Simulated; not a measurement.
Ge2Pt

```xyz
6
Lattice="5.8248 0.0000 0.0000 0.0000 6.2730 0.0000 0.0000 0.0000 3.1780" Properties=species:S:1:pos:R:3 pbc="T T T"
Ge    1.0355    3.9244    0.0000
Ge    4.7893    2.3485    0.0000
Ge    1.8769    0.7879    1.5890
Ge    3.9479    5.4850    1.5890
Pt    0.0000    0.0000    0.0000
Pt    2.9124    3.1365    1.5890
```

Space group Pnnm; changed on purpose from its base cell (strain along c alone, the other axes held, atoms relaxed: +6.0 %); computed pressure about −4 GPa in this cell.

These are results of DFT PBE, scalar-relativistic, plane waves, PAW, not measurements.

The density is the valence pseudo-density of a PAW calculation; it isn't the true density close to the nuclei.

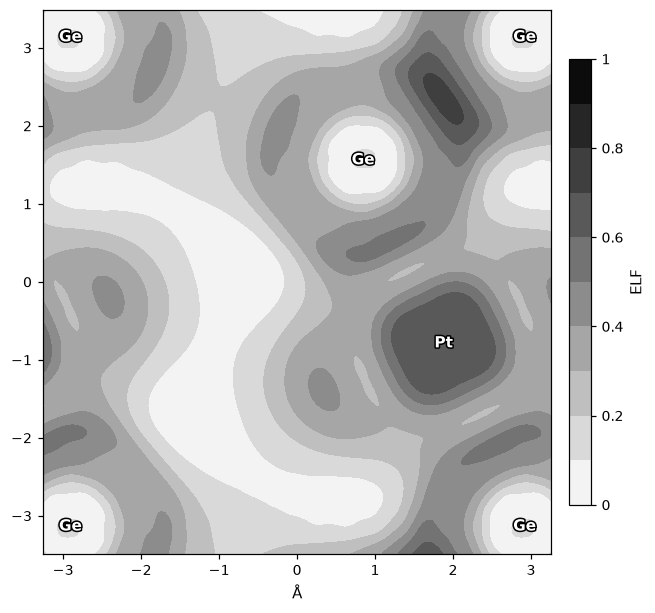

Figure 1. ELF on the (001) plane of the conventional cell.

### Describe what can be read from this map.

The section cuts through Ge and Pt sites. Ge–Pt (2.57 Å): the ELF is about 0.45 at the midpoint. Ge–Ge (2.60 Å): the ELF peaks at about 0.75 between the atoms. The features right at Pt lie inside the PAW spheres, where the map follows smoothed inner orbitals and isn't to be read closely.

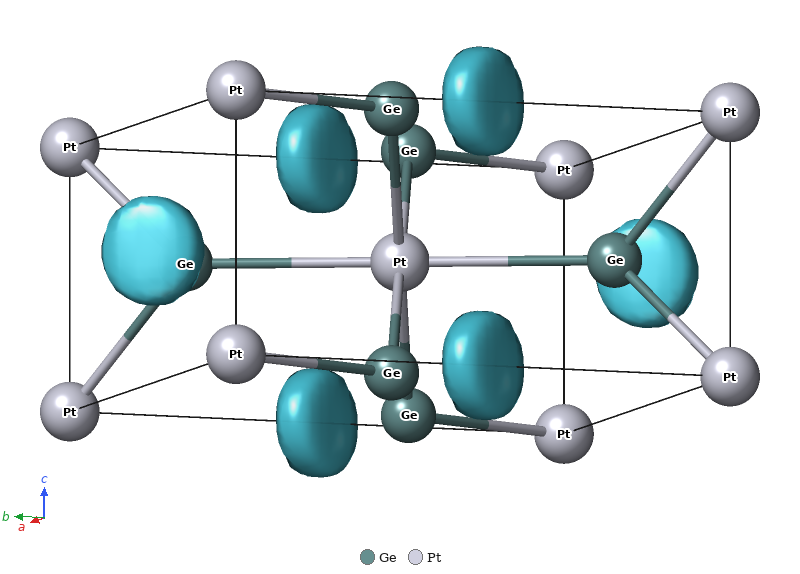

Figure 2. Isosurface of the electron localisation function at 0.6 (cyan), seen at an oblique angle. Core shells and regions of very low density are left out. Sticks mark near contacts.

### Identify the bonds, lone pairs and shells in this picture.

The surface consists of two regions between bonded Ge–Ge atoms, counted in one cell of 6 atoms. Any copies at cell faces, edges or corners count once.

### Metal or insulator at this level of theory?

It has no gap at the Fermi level in this calculation.

Cost: the PBE relaxation behind this (6 atoms in its input) needed 83 s (wall time) on one thread of AMD EPYC 7R43 (Zen 3), with a peak memory of 0.78 GiB. Launch command: `dft run input.yaml --threads 1 --pin off --max-ram 2560MiB --backend cpu --events-out ev --progress --plain --runs-dir out`. The host was shared, and the program was a development build.
